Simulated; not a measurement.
**Zr$_{7}$TaO$_{16}$: geometry relaxation (part 1 of 4)**

System: Zr$_{7}$TaO$_{16}$ (defect cell, 24 atoms in the cell).
Method: DFT PBEsol, scalar-relativistic, plane waves, PAW, spin-polarised.

The structure derives from a Materials Project entry. It belongs to a series of runs on one base structure; here: Ta_Zr, charge +0, atoms relaxed at the host's cell. Figures and captions count atoms from 1; the log counts them from 0 in places.

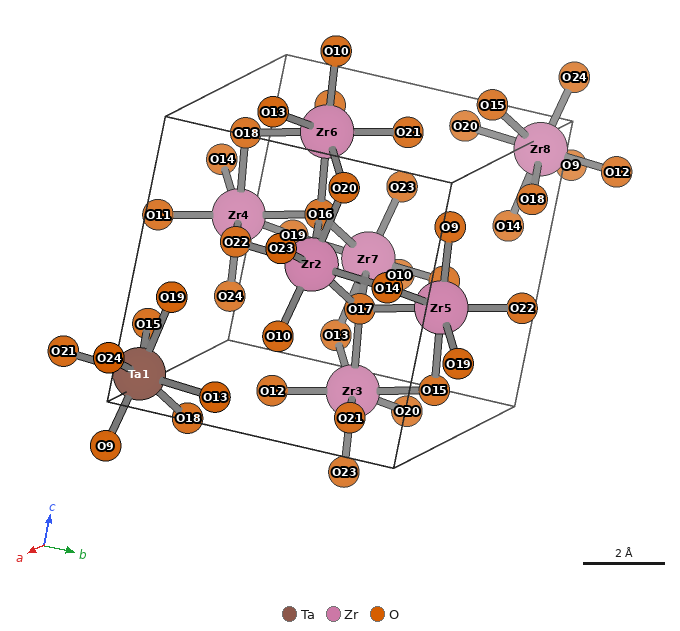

*The structure as given in the input (ball-and-stick view of the cell of the calculation, seen slightly off an axis; bonded neighbours outside the cell are drawn too; atoms are numbered from 1 in the order of the input). An atom can appear more than once, as a periodic image.*

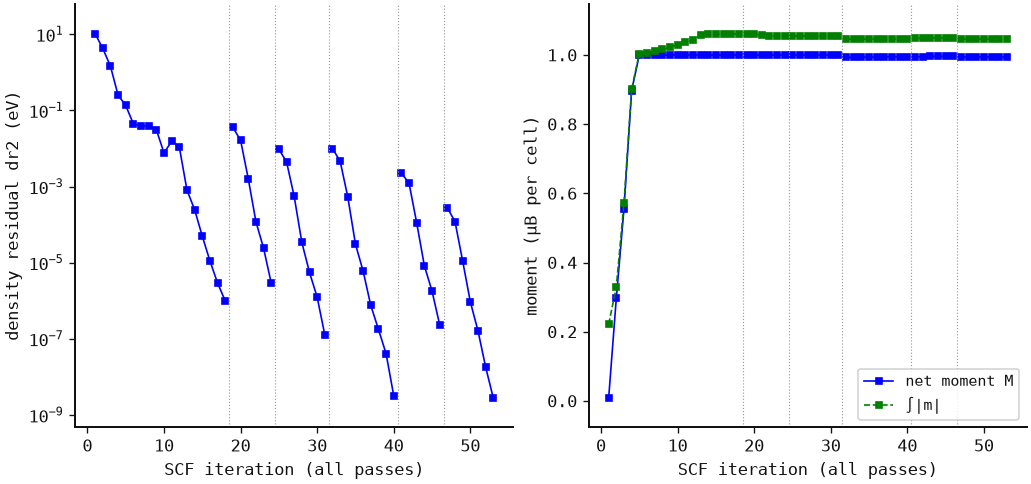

*Convergence of the self-consistent field: density residual dr2 and magnetic moment against the SCF iteration. The dotted lines part the SCF passes of the relaxation: geometry steps, rejected trials and re-solves on a re-selected basis.*

The 6 passes take 6 to 18 iterations each, 53 in all. The net moment goes from 0.0 to 1.0 μB per cell.

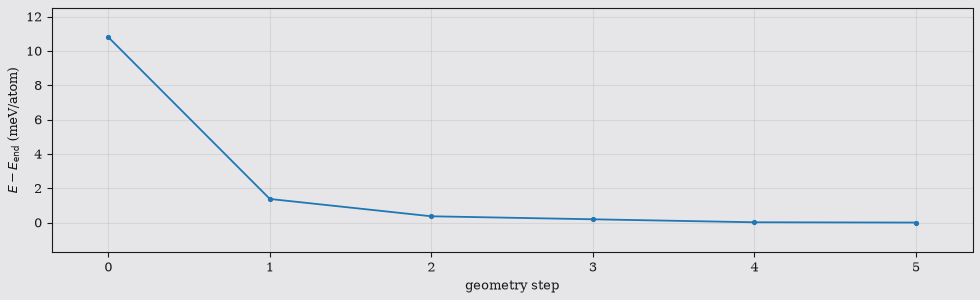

*Progress of the relaxation, step by step (the first geometry is step 0 here and step 1 in the log).*

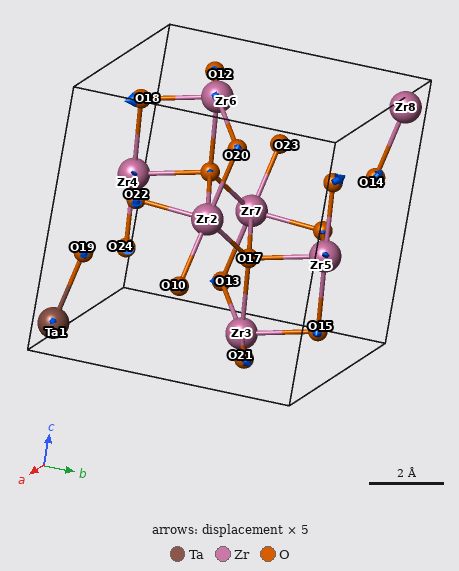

*The starting structure with the displacements as blue arrows, magnified 5 times (ball-and-stick view of the cell of the calculation, seen slightly off an axis).*

After 5 geometry steps the energy has fallen by 10.8 meV per atom. The largest force component goes from 1 to 0.0098 eV/Å. The atom that moves furthest is O18 (0.10 Å). By element the largest moves are O 0.10 Å, Zr 0.04 Å, Ta 0.03 Å. The cell doesn't change. Among the contacts that change: Ta1–O24 2.152 → 2.056 Å, Zr6–O21 2.060 → 2.130 Å, Ta1–O21 2.050 → 1.986 Å, Ta1–O15 2.234 → 2.176 Å. Among the angles that change: Ta1–O18–Zr4 133.6° → 138.8°, Zr4–O24–Zr8 146.3° → 141.9°, Zr6–O18–Zr8 101.7° → 98.3°. (Atoms are counted from 1 in the order of the input.)

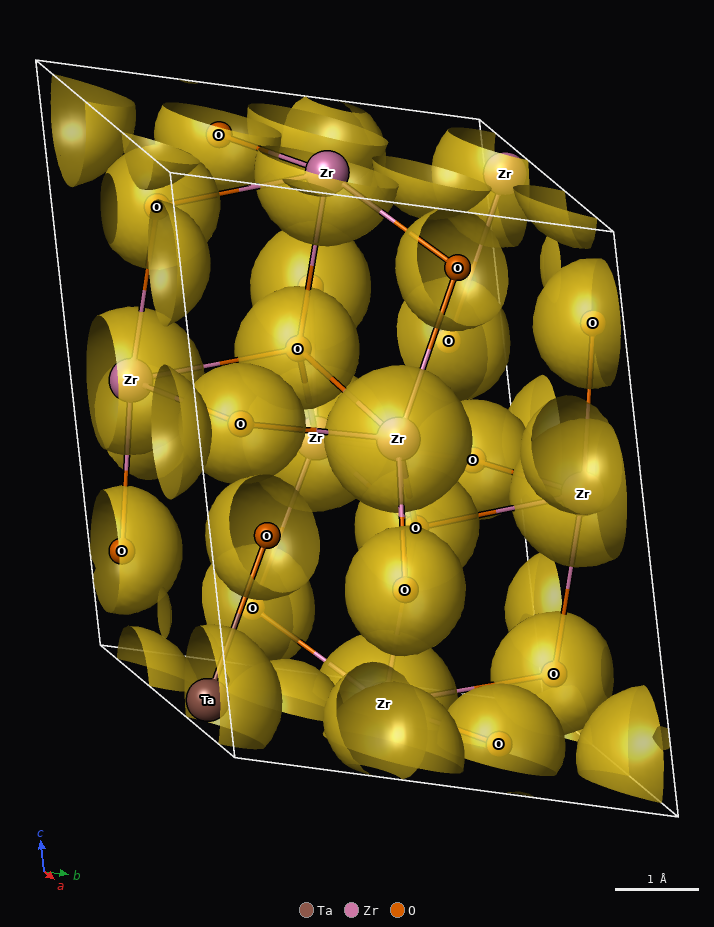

*Isosurface of the valence charge density (pseudo) at 1 e/Å³ (yellow), seen slightly off an axis. Sticks mark near contacts. The outline is the calculation cell.*

At this value the density breaks into separate islands; it holds about 65 % of the electrons treated as valence (semicore included). It is pinched off along the Ta–O (1.99 Å), Zr–O (2.04 Å), Ta–O (2.06 Å) and Zr–O (2.08 Å) contacts. On the grid the lowest density along these lines, outside the cores, is 0.87 e/Å³ (Ta–O, 1.99 Å), 0.76 e/Å³ (Zr–O, 2.04 Å), 0.74 e/Å³ (Ta–O, 2.06 Å) and 0.69 e/Å³ (Zr–O, 2.08 Å). The fields are those of the smooth PAW valence density.

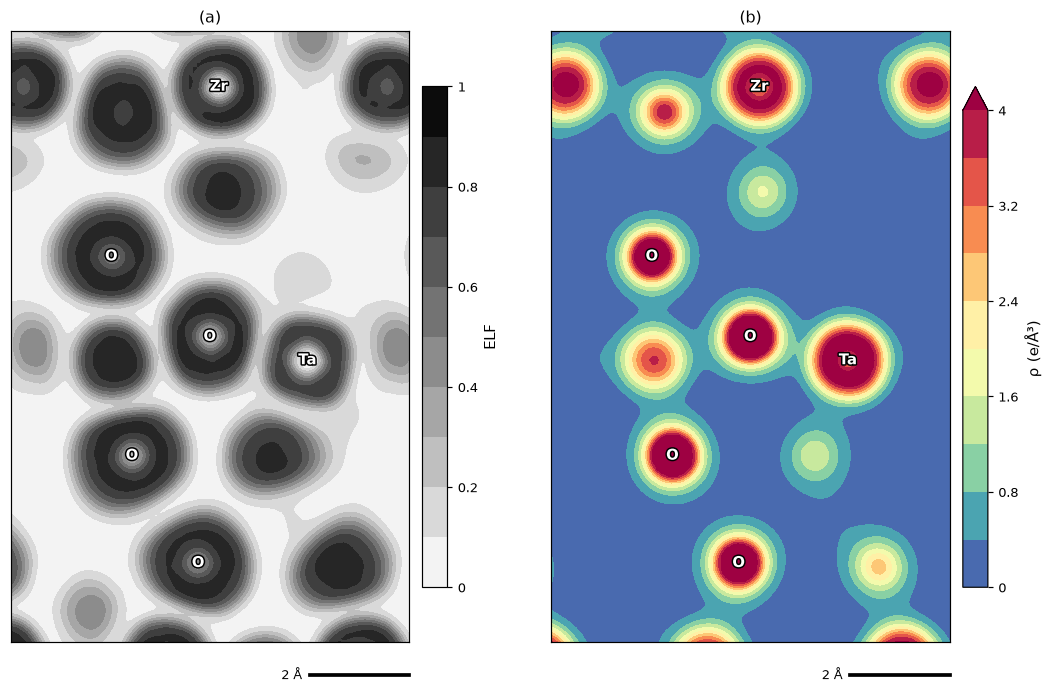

*(a) ELF; (b) valence electron density on the (110) plane of the calculation cell.*

Atoms in the plane: Ta, Zr and O. Ta–O (2.01 Å): ρ at the midpoint is about 0.84 e/Å³; the ELF peaks at about 0.85 in the valence shell of O, 0.6 Å from its nucleus, and drops to about 0.20 between the two atoms. Away from the nuclei the density in this plane falls to 0.02 e/Å³ at its lowest. The strong features right at Ta and Zr lie inside the PAW spheres (semicore, d or f shells) and say nothing about bonding.

The input that produced these results follows, with the program's output.

**Input file**
```yaml
crystal:
  lattice:
    - [4.2511900278, 0.0, 5.214960123]
    - [-5.1282114665, 5.2112568331, 0.0073775715]
    - [-5.1282114665, -5.2112568331, 0.0073775715]
  atoms:
    - { symbol: Ta, position: [0.7906129409, 0.0122793733, 0.0555229104], spin: 0.125 }
    - { symbol: Zr, position: [0.7906129409, 0.5122793733, 0.5555229104] }
    - { symbol: Zr, position: [0.2906129409, 0.5555229104, 0.0122793733] }
    - { symbol: Zr, position: [0.2906129409, 0.0555229104, 0.5122793733] }
    - { symbol: Zr, position: [0.7093870591, 0.9444770896, 0.4877206267] }
    - { symbol: Zr, position: [0.7093870591, 0.4444770896, 0.9877206267] }
    - { symbol: Zr, position: [0.2093870591, 0.4877206267, 0.4444770896] }
    - { symbol: Zr, position: [0.2093870591, 0.9877206267, 0.9444770896] }
    - { symbol: O, position: [0.8412524384, 0.9673300251, 0.8038961828], spin: 0.125 }
    - { symbol: O, position: [0.8412524384, 0.4673300251, 0.3038961828] }
    - { symbol: O, position: [0.3412524384, 0.8038961828, 0.4673300251] }
    - { symbol: O, position: [0.3412524384, 0.3038961828, 0.9673300251] }
    - { symbol: O, position: [0.0203441952, 0.3633429501, 0.105615858], spin: 0.125 }
    - { symbol: O, position: [0.0203441952, 0.8633429501, 0.605615858] }
    - { symbol: O, position: [0.4796558048, 0.894384142, 0.1366570499], spin: 0.125 }
    - { symbol: O, position: [0.4796558048, 0.394384142, 0.6366570499] }
    - { symbol: O, position: [0.5203441952, 0.605615858, 0.3633429501] }
    - { symbol: O, position: [0.5203441952, 0.105615858, 0.8633429501], spin: 0.125 }
    - { symbol: O, position: [0.9796558048, 0.1366570499, 0.394384142], spin: 0.125 }
    - { symbol: O, position: [0.9796558048, 0.6366570499, 0.894384142] }
    - { symbol: O, position: [0.6587475616, 0.6961038172, 0.0326699749], spin: 0.125 }
    - { symbol: O, position: [0.6587475616, 0.1961038172, 0.5326699749] }
    - { symbol: O, position: [0.1587475616, 0.5326699749, 0.6961038172] }
    - { symbol: O, position: [0.1587475616, 0.0326699749, 0.1961038172], spin: 0.125 }
  host:
    lattice:
      - [5.1282114665, 0.0, -0.0073775715]
      - [0.0, 5.2112568331, 0.0]
      - [-0.8770214387, 0.0, 5.2223376945]
    atoms:
      - { symbol: Zr, position: [0.7228106572, 0.9567564628, 0.7906129409] }
      - { symbol: Zr, position: [0.7228106572, 0.5432435372, 0.2906129409] }
      - { symbol: Zr, position: [0.2771893428, 0.4567564628, 0.7093870591] }
      - { symbol: Zr, position: [0.2771893428, 0.0432435372, 0.2093870591] }
      - { symbol: O, position: [0.0700262305, 0.1634338423, 0.8412524384] }
      - { symbol: O, position: [0.0700262305, 0.3365661577, 0.3412524384] }
      - { symbol: O, position: [0.551385387, 0.2577270921, 0.0203441952] }
      - { symbol: O, position: [0.448614613, 0.7577270921, 0.4796558048] }
      - { symbol: O, position: [0.551385387, 0.2422729079, 0.5203441952] }
      - { symbol: O, position: [0.448614613, 0.7422729079, 0.9796558048] }
      - { symbol: O, position: [0.9299737695, 0.6634338423, 0.6587475616] }
      - { symbol: O, position: [0.9299737695, 0.8365661577, 0.1587475616] }
basis:
  ecutwfc: 420
  xc_grid: 2
kpoints:
  mp_grid: { grid: [2, 2, 2], shift: [0.5, 0.5, 0.5] }
hamiltonian:
  xc: pbesol
scf:
  occupations: { method: gaussian, width: 0.02 }
  lower_state_search: "off"
output:
  forces: true
  stress: false
  eigenvalues: true
  populations: true
  charged_corrections:
    defect_position: [0.79061294, 0.01227937, 0.05552291]
    epsilon: [[23.2215, 0.0, 1.1992], [0.0, 21.386, 0.0], [1.1992, 0.0, 17.0449]]
  write_density: true
  write_potential: true
  elf: true
  volumetric_format: npy
magnetization:
  spin_polarized: true
relax:
  adjacent_minimum: "off"
  f_tol: 0.03
  max_steps: 40
```

Launched with:
```bash
dft run input.yaml --threads 8 --pin off --max-ram 16384MiB --backend cpu --events-out ev --progress --plain --runs-dir out
```

**Output**
```
Engine: dft, aarch64-unknown-linux-gnu
Pseudopotentials: kind: paw
Pseudopotential: Ta, paw, valence charge 13, recommended cutoff 420 eV (normal), Ta.paw
Pseudopotential: Zr, paw, valence charge 12, recommended cutoff 420 eV (normal), Zr.paw
Pseudopotential: O, paw, valence charge 6, recommended cutoff 420 eV (normal), O.paw
Functional definition: PBEsol
  exchange = pbesol_x
  correlation = pbesol_c
Crystal: 24 atoms, lattice volume = 279.061 Å³
Basis set: ecut = 420 eV, 5467 PW (Γ), exchange–correlation on 90×100×100 points (8 copies of the dense FFT grid, shifted against one another)
Bands: 121, of which v1, the nominal top of the filled ones, is band 97 counted from 1 (96 counted from 0)
Symmetry: 1 space group operations
Space group: P1 (ITA 1), of the structure as read, at distance tolerance 6.5e-5 Å
Magnetic group: BNS 1.1 (UNI 1), of the structure as read, at distance tolerance 6.5e-5 Å
k-points: 4 of 8 (time reversal used)
Non-local potential: Ta, projectors of the file, l = 0: 3, l = 1: 2, l = 2: 2, l = 3: 1
Non-local potential: Zr, projectors of the file, l = 0: 3, l = 1: 2, l = 2: 2, l = 3: 2
Non-local potential: O, projectors of the file, l = 0: 2, l = 1: 2, l = 2: 1
PAW form: soft (Blöchl's): semilocal exchange-correlation on the pseudo side does not see the compensation charge
PAW frozen core: Ta, regenerated for the run's functional, and the local potential with it (the file was generated under x = pbe(κ = 0.804, μ = 0.2195149727645171), c = pbe(β = 0.06672455060314922))
PAW frozen core: Zr, regenerated for the run's functional, and the local potential with it (the file was generated under x = pbe(κ = 0.804, μ = 0.2195149727645171), c = pbe(β = 0.06672455060314922))
PAW frozen core: O, regenerated for the run's functional, and the local potential with it (the file was generated under x = pbe(κ = 0.804, μ = 0.2195149727645171), c = pbe(β = 0.06672455060314922))
PAW one-centre angular grid: Ta, 590 points (default); XC on 64 Gauss nodes
PAW one-centre angular grid: Zr, 590 points (default); XC on 64 Gauss nodes
PAW one-centre angular grid: O, 110 points (default); XC on 64 Gauss nodes
Initial density: superposition of atomic densities (chi_scale 0.1, normalization cell, long waves kept (reshape's long-wave potential 0.02 eV rms))
Starting moments: Σ|m| = 1 μB on 8 of 24 sites
Initial wavefunctions: pseudopotential atomic-orbital guess
Functional: x = pbesol(κ = 0.804, μ = 0.12345679012345678), c = pbesol(β = 0.046)
```

Cost: the PBEsol relaxation behind this (24 atoms in its input) took 99 s of wall time on 8 threads of Arm Neoverse N1, with a peak memory of 1.5 GiB. The machine was shared, and the program was a development build.
